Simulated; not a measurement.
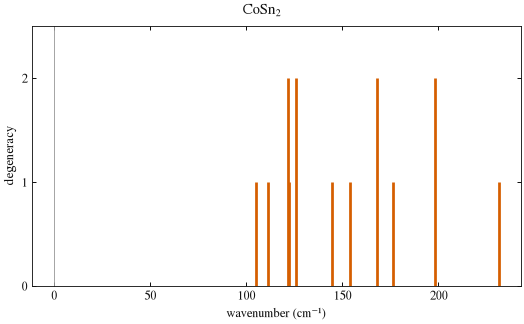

The figure shows the zone-centre optical phonon frequencies (the three acoustic modes are left out) for CoSn₂, space group I4/mcm (No. 140).

Structure:
```
Co Sn
1.0
    -3.10870    3.10870    2.68435
     3.10870   -3.10870    2.68435
     3.10870    3.10870   -2.68435
Co Sn
2 4
Direct
  0.25000 0.25000 0.00000
  0.75000 0.75000 0.00000
  0.66674 0.16674 0.83348
  0.16674 0.33326 0.50000
  0.33326 0.83326 0.16652
  0.83326 0.66674 0.50000
```

Computed with an electronic-structure code: harmonic phonon frequencies at the zone centre with atoms at rest in the given cell, without the long-range term of polar modes, the three translations left out, imaginary frequencies are negative; plane waves with PAW datasets, Γ-centred k mesh. Level: LDA, no spin polarisation.

- wave cutoff: 420 eV
- k mesh: 8×8×8
- occupations: Fermi–Dirac
- smearing width: 0.15 eV
- pressure: 0 GPa
- phonon method: linear response

**What do the frequencies say about stability?**

No frequency is imaginary, so the structure is stable to these displacements (zone-boundary modes weren't tested here).

**What is the highest frequency?**

The highest mode lies at 231.4 cm⁻¹.

**List the optical modes with their degeneracies.**

105.0, 111.6, 121.6 (×2), 122.4, 126.1 (×2), 144.4, 153.9, 168.2 (×2), 176.6, 198.0 (×2), 231.4 cm⁻¹.

Limits of the calculation: metal sensitive to the k mesh; no spin polarisation, a magnetic state may lie lower.

Timing: the LDA phonon run behind this took 3.3 min of wall time on 4 threads of virtual AMD Turin (Zen 5), with a peak memory of 4.8 GiB. The command was `dft run input.yaml --threads 4 --pin off --max-ram 12288MiB --backend cpu --events-out ev --progress --plain --runs-dir out`. The host was shared, and the program was a development build.
